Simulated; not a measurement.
```
Sc Al
1.0
     3.37035    0.00000    0.00000
     0.00000    3.37035    0.00000
     0.00000    0.00000    3.37035
Sc Al
1 1
Direct
  0.50000 0.50000 0.50000
  0.00000 0.00000 0.00000
```

Space group Pm-3m; a cell that goes back to a database of computed crystals (as listed there, or changed since), not necessarily the ambient phase.

These are results of DFT r2SCAN, scalar-relativistic, plane waves, PAW, not measurements.

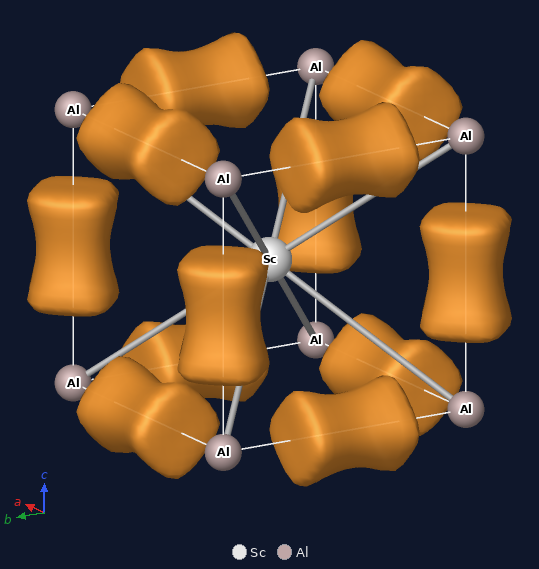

ScAl. Isosurface of the electron localisation function at 0.7 (orange), seen at an oblique angle. Only the valence region is drawn (cores and ρ < 0.01 e/Å³ removed). Sticks mark near contacts.

Core electrons are frozen (PAW), and the valence fields are smoothed inside the atomic spheres.

> Where are the electrons localised?

At this value the surface marks out three pockets between the atoms, centred on no nucleus (multi-centre or interstitial), counted in one cell of 2 atoms. Regions shared between cells count once. Along the contacts the grid gives the following. Sc–Al (2.92 Å): the ELF peaks at about 0.60 in the valence shell of Al, 1.1 Å from its nucleus, and is about 0.30 at the midpoint (no localised pair shows between them).

> Metal or insulator at this level of theory?

It is gapless in this calculation (a metal or semimetal).

Time and hardware: the r2SCAN single point behind this (2 atoms in its input) took 3.3 s of wall time on one thread of Intel Xeon 6975P-C (Granite Rapids), with a peak memory of 0.44 GiB. Launch command: `dft run input.yaml --threads 1 --pin off --max-ram 2560MiB --backend cpu --events-out ev --progress --plain --runs-dir out`. The host was shared with other jobs. The program was a development build.
